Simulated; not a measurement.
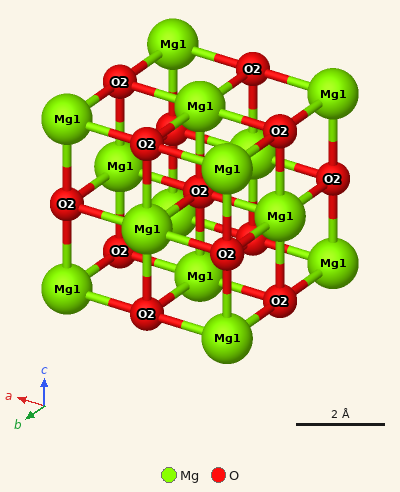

Figure 1. The input geometry of run A (ball-and-stick view of the cell 4 times as large as that of the calculation, set on its symmetry axes, seen at an oblique angle; atoms are numbered from 1 in the order of the input).

## Two runs on MgO

System: MgO (2 atoms in the cell).
Method of run A: DFT, r2SCAN, PAW, plane waves, scalar-relativistic, no spin polarisation.

The structure derives from an entry of the Crystallography Open Database. Text and figures count atoms from 1; the logs count them from 0 in places.

## The input, run A
```yaml
crystal:
  lattice:
    - [0.0, 2.1905, 2.1905]
    - [2.1905, 0.0, 2.1905]
    - [2.1905, 2.1905, 0.0]
  atoms:
    - { symbol: Mg, position: [0.0, 0.0, 0.0] }
    - { symbol: O, position: [0.5, 0.5, 0.5] }
hamiltonian:
  xc: r2scan
  pseudopotentials: { kind: paw }
basis:
  ecutwfc: 500
kpoints:
  mp_grid: { grid: [8, 8, 8] }
scf:
  occupations: { method: fermi_dirac, width: 0.15 }
  lower_state_search: "off"
  max_iter: 50
output:
  forces: true
  stress: true
```

Launched with:
```bash
dft run input.yaml --threads 2 --pin off --max-ram 5120MiB --backend cpu --events-out ev --progress --plain --runs-dir out
```

Hardware: 2 threads of AMD EPYC 7571, 16 GiB of memory available, shared host.

## Output, shortened to warnings, some set-up lines, iterations and results (run A)
```
Basis set: ecut = 500 eV, 531 PW (Γ), exchange–correlation on 96×96×96 points (64 copies of the dense FFT grid, shifted against one another)
Symmetry: 48 space group operations
k-points: 29 of 512
Initial density: superposition of atomic densities (neutral atoms: chi_scale 0, normalization atom), corrected by the library's trained network
[...]
SCF iter   1: F=-2498.192137 eV  HF=-2498.131986 eV  |F-HF|=6.02e-2  |Δ(HF+E_count)|=         —  Δρ=1.02e-2  dr2=1.52e-2  dr2_τ=5.50e-2  ethr=1.77e-3  ⟨swp⟩=5.0  Hψ=2072  …
SCF iter   2: F=-2498.199548 eV  HF=-2498.199732 eV  |F-HF|=1.85e-4  |Δ(HF+E_count)|=   6.77e-2  Δρ=5.18e-3  dr2=1.86e-3  dr2_τ=4.82e-4  ethr=9.53e-5  ⟨swp⟩=2.0  Hψ=1016  …
SCF iter   3: F=-2498.199640 eV  HF=-2498.199823 eV  |F-HF|=1.82e-4  |Δ(HF+E_count)|=   9.01e-5  Δρ=1.46e-3  dr2=4.29e-4  dr2_τ=4.71e-5  ethr=1.16e-5  ⟨swp⟩=2.8  Hψ=692  …
SCF iter   4: F=-2498.199725 eV  HF=-2498.199762 eV  |F-HF|=3.75e-5  |Δ(HF+E_count)|=   6.03e-5  Δρ=6.25e-4  dr2=4.85e-5  dr2_τ=7.02e-6  ethr=2.68e-6  ⟨swp⟩=2.0  Hψ=567  …
SCF iter   5: F=-2498.199751 eV  HF=-2498.199751 eV  |F-HF|=3.27e-8  |Δ(HF+E_count)|=   1.15e-5  Δρ=6.21e-5  dr2=3.51e-7  dr2_τ=6.21e-8  ethr=3.03e-7  ⟨swp⟩=2.0  Hψ=429  …
SCF iter   6: F=-2498.199751 eV  HF=-2498.199751 eV  |F-HF|=2.22e-10  |Δ(HF+E_count)|=   1.80e-7  Δρ=7.00e-6  dr2=2.44e-9  dr2_τ=1.09e-9  ethr=6.25e-10  ⟨swp⟩=4.3  Hψ=1056  …
SCF 1 converged in 6 iterations: F = -2498.199751 eV  dr2 = 2.44e-9
SCF converged after 6 iterations
Free energy (F): -2498.199751 eV
Harris-Foulkes:  -2498.199751 eV  (|F-HF|=2.22e-10)
Internal energy: -2498.199751 eV  (E = F + TS)
E sigma→0 (E₀):  -2498.199751 eV
Entropy (-TS):   -0.000000 eV (-0.000 meV/atom)
Fermi energy:    8.881436 eV
--- Per-component energies (eV) ---
  E_band       = -335.805445
  E_kinetic    = 253.299563
  E_local      = -1678.387076  (includes V_loc(G=0)·N_el)
  E_nonlocal   = 142.349402
  E_hartree    = 582.547242
  E_xc         = -102.129773
  E_vxc        = -147.597134  (∫ρ·V_xc dr)
  E_paw        = -456.175199  (= ΣΔE_a)
  E_vpaw       = -80.278531  (= ΣTr[D̂ρ^β])
  E_aug_tail   = 0.000997  (compensation charges beyond the density's cutoff)
  E_vtau       = 9.713751  (kinetic-family band-sum trace: ∫τ·v_τ [+ j·A + Jᵃ·Aᵃ] dr)
  E_ewald      = -1239.646758
  E_core_change = -0.058149  (= ΣΔE_core)
  E_smearing   = -0.000000  (= −TS)
  E_closure    = 0.000000  (closes the sum)
  Σ components = -2498.199751   (vs F -2498.199751, Δ=0.00e0)
--- Forces (eV/Å), atoms counted from 1 ---
  atom   1  Mg    -0.00000000     0.00000000    -0.00000000
  atom   2  O      0.00000000    -0.00000000     0.00000000
  max |Σ_I F_I| component: 1.50e-29 eV/Å
--- Stress (GPa, compression-positive) ---
      -16.000154       0.000000       0.000000
       -0.000000     -16.000154       0.000000
        0.000000      -0.000000     -16.000154
  P = ⅓ Tr σ = -16.0002 GPa (-160.002 kbar)
```

The input of run B differs as follows (lines with − go, lines with + come):
```diff
-  occupations: { method: fermi_dirac, width: 0.15 }
+  occupations: { method: fixed }
```

How does run B compare with run A?

The energy doesn't change within 0.01 meV per atom. The number of SCF iterations is the same.

## Output, shortened to warnings, some set-up lines, iterations and results (run B)
```
Basis set: ecut = 500 eV, 531 PW (Γ), exchange–correlation on 96×96×96 points (64 copies of the dense FFT grid, shifted against one another)
Symmetry: 48 space group operations
k-points: 29 of 512
Initial density: superposition of atomic densities (neutral atoms: chi_scale 0, normalization atom), corrected by the library's trained network
[...]
SCF iter   1: F=-2498.192534 eV  HF=-2498.132312 eV  |F-HF|=6.02e-2  |Δ(HF+E_count)|=         —  Δρ=1.02e-2  dr2=1.51e-2  dr2_τ=5.49e-2  ethr=1.77e-3  ⟨swp⟩=4.6  Hψ=1953  …
SCF iter   2: F=-2498.199562 eV  HF=-2498.199727 eV  |F-HF|=1.65e-4  |Δ(HF+E_count)|=   6.74e-2  Δρ=5.13e-3  dr2=1.84e-3  dr2_τ=4.65e-4  ethr=9.44e-5  ⟨swp⟩=2.3  Hψ=974  …
SCF iter   3: F=-2498.199646 eV  HF=-2498.199819 eV  |F-HF|=1.72e-4  |Δ(HF+E_count)|=   9.18e-5  Δρ=1.43e-3  dr2=4.10e-4  dr2_τ=4.51e-5  ethr=1.15e-5  ⟨swp⟩=3.0  Hψ=755  …
SCF iter   4: F=-2498.199725 eV  HF=-2498.199764 eV  |F-HF|=3.85e-5  |Δ(HF+E_count)|=   5.50e-5  Δρ=6.25e-4  dr2=4.94e-5  dr2_τ=7.05e-6  ethr=2.56e-6  ⟨swp⟩=2.0  Hψ=627  …
SCF iter   5: F=-2498.199751 eV  HF=-2498.199751 eV  |F-HF|=2.67e-8  |Δ(HF+E_count)|=   1.28e-5  Δρ=6.15e-5  dr2=3.47e-7  dr2_τ=6.13e-8  ethr=3.09e-7  ⟨swp⟩=2.0  Hψ=437  …
SCF iter   6: F=-2498.199751 eV  HF=-2498.199751 eV  |F-HF|=3.47e-10  |Δ(HF+E_count)|=   1.76e-7  Δρ=6.75e-6  dr2=2.34e-9  dr2_τ=1.01e-9  ethr=6.25e-10  ⟨swp⟩=4.3  Hψ=1056  …
SCF 1 converged in 6 iterations: F = -2498.199751 eV  dr2 = 2.34e-9
SCF converged after 6 iterations
Free energy (F): -2498.199751 eV
Harris-Foulkes:  -2498.199751 eV  (|F-HF|=3.47e-10)
Internal energy: -2498.199751 eV  (E = F + TS)
E sigma→0 (E₀):  -2498.199751 eV
Fermi energy:    6.362435 eV
--- Per-component energies (eV) ---
  E_band       = -335.805408
  E_kinetic    = 253.299522
  E_local      = -1678.386969  (includes V_loc(G=0)·N_el)
  E_nonlocal   = 142.349376
  E_hartree    = 582.547178
  E_xc         = -102.129769
  E_vxc        = -147.597126  (∫ρ·V_xc dr)
  E_paw        = -456.175180  (= ΣΔE_a)
  E_vpaw       = -80.278504  (= ΣTr[D̂ρ^β])
  E_aug_tail   = 0.000997  (compensation charges beyond the density's cutoff)
  E_vtau       = 9.713750  (kinetic-family band-sum trace: ∫τ·v_τ [+ j·A + Jᵃ·Aᵃ] dr)
  E_ewald      = -1239.646758
  E_core_change = -0.058149  (= ΣΔE_core)
  E_smearing   = -0.000000  (= −TS)
  E_closure    = 0.000000  (closes the sum)
  Σ components = -2498.199751   (vs F -2498.199751, Δ=0.00e0)
--- Forces (eV/Å), atoms counted from 1 ---
  atom   1  Mg    -0.00000000     0.00000000    -0.00000000
  atom   2  O      0.00000000    -0.00000000    -0.00000000
  max |Σ_I F_I| component: 1.73e-29 eV/Å
--- Stress (GPa, compression-positive) ---
      -16.000133       0.000000       0.000000
        0.000000     -16.000133      -0.000000
       -0.000000      -0.000000     -16.000133
  P = ⅓ Tr σ = -16.0001 GPa (-160.001 kbar)
```

## The two runs side by side

```csv
quantity,run A,run B
outcome,converged,converged
free energy per atom (eV),−1249.0999,−1249.0999
pressure (GPa),−16.00,−16.00
largest force (eV/Å),0.000,0.000
SCF iterations,6,6
irreducible k-points,29,29
plane waves at Γ,531,531
wall time (shared host),1.8 s,1.8 s
```

For both runs: The cell is under a tension of 16.0 GPa at this level, so it is not at its volume of zero pressure.
